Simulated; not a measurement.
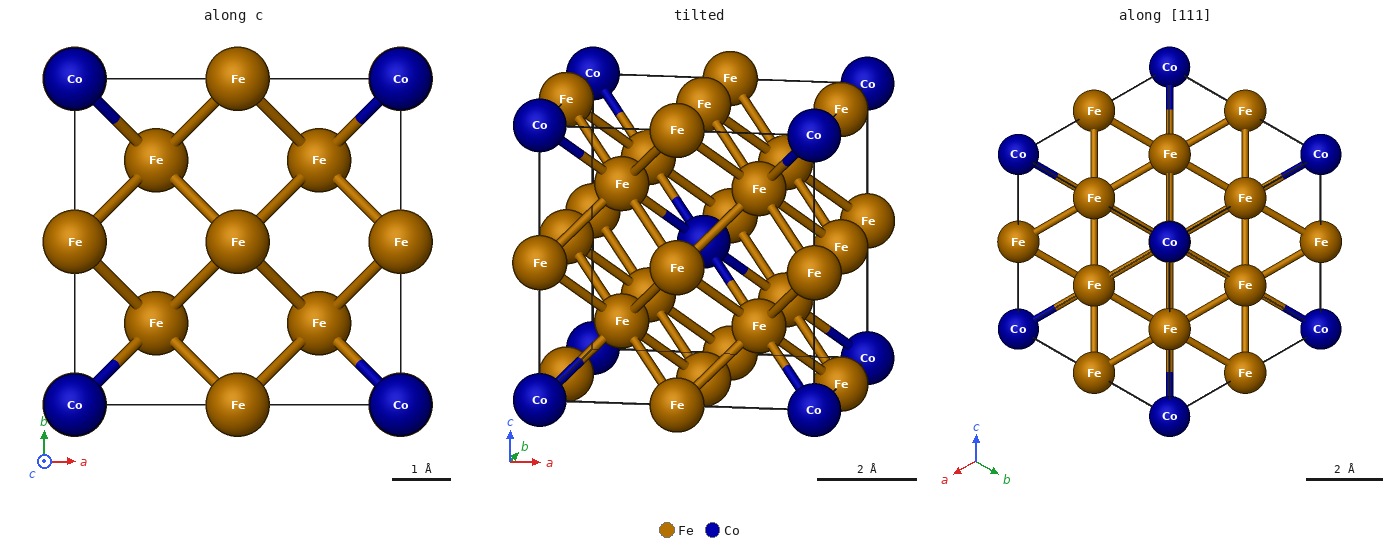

An orthographic ball-and-stick view of the structure, along the c axis, slightly off an axis and along [111]. The conventional unit cell is drawn as a box.

Work out the formula from the picture.

Answer. Fe7Co. The cell holds 14 Fe, 2 Co, counting shared atoms by their share.

What kind of lattice is this?

Answer. Body-centred cubic.

How far does the bonding extend?

Answer. The bonds build a three-dimensional framework.

The initial geometry was a structure listed in the Materials Project. Earlier steps of the study, as a rule a relaxation of our own, may have changed the cell and positions, so they can lie some per cent off the listed ones. An electronic-structure calculation with the program was run on it.

At this level of theory the run's own cell isn't at rest (stretched, at -8 GPa), so its distances can differ from those at equilibrium, the more so the softer the solid.

A run of the PBEsol single point behind this (8 atoms in its input) took 11 s (wall time) on 2 threads of Intel Xeon Platinum 8259CL (Skylake/Cascade Lake), with a peak memory of 0.55 GiB. The host was shared, so the time is rough. The program was a development build.
